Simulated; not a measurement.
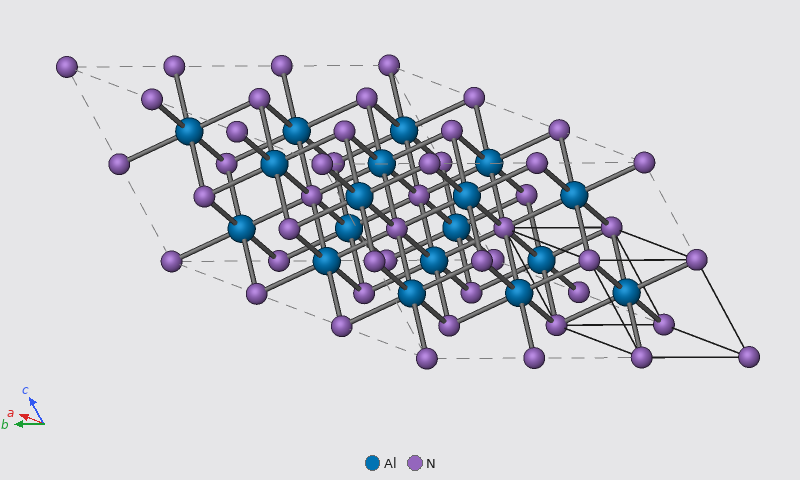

View from a general direction, drawn as a ball-and-stick model. Solid lines give the simulation cell, repeated here 3×3×2 times.

This input was run:
```yaml
crystal:
  lattice:
    - [0.0, 1.98365505, 2.034518]
    - [1.98365505, 0.0, 2.034518]
    - [1.98365505, 1.98365505, 0.0]
  atoms:
    - { symbol: Al, position: [0.5, 0.5, 0.5] }
    - { symbol: "N", position: [0.0, 0.0, 0.0] }
basis:
  ecutwfc: 500
kpoints:
  mp_grid: { grid: [10, 10, 10] }
hamiltonian:
  xc: r2scan
scf:
  occupations: { method: gaussian, width: 0.05 }
output:
  forces: true
  stress: true
  eigenvalues: true
  write_density: true
  write_potential: true
  elf: true
  volumetric_format: npy
```
Run as:
```sh
dft run input.yaml --threads 1 --pin off --max-ram 1228MiB --backend cpu --events-out ev --progress --plain --runs-dir out
```

The calculation used an electronic-structure code, DFT r2SCAN, scalar-relativistic, plane waves, PAW, with cutoff 500 eV, k-points on a 10×10×10 grid, Gaussian smearing of 0.05 eV, no spin polarisation.

Metal or not?

An insulator at this level, with a gap of 5.61 eV on the k-mesh (the true edges may lie between mesh points, so the gap can be somewhat smaller).

Which way would the volume go on relaxing?

The computed pressure is 8.3 GPa (compressed: it would expand). The stress isn't hydrostatic: its largest component is 11.1 GPa in size.

Provenance: a structure listed in the Materials Project. The cell was then strained or its atoms displaced on purpose. A calculation with the program used it as input.

At this level of theory the run's own cell isn't at rest (compressed, at 8 GPa), so its distances can differ from those at equilibrium, the more so the softer the solid.

Run time: a run of the r2SCAN single point behind this (2 atoms in its input) needed 2.8 s on one thread of Arm Neoverse V2, with a peak memory of 0.32 GiB. The host was shared, and the program was a development build.
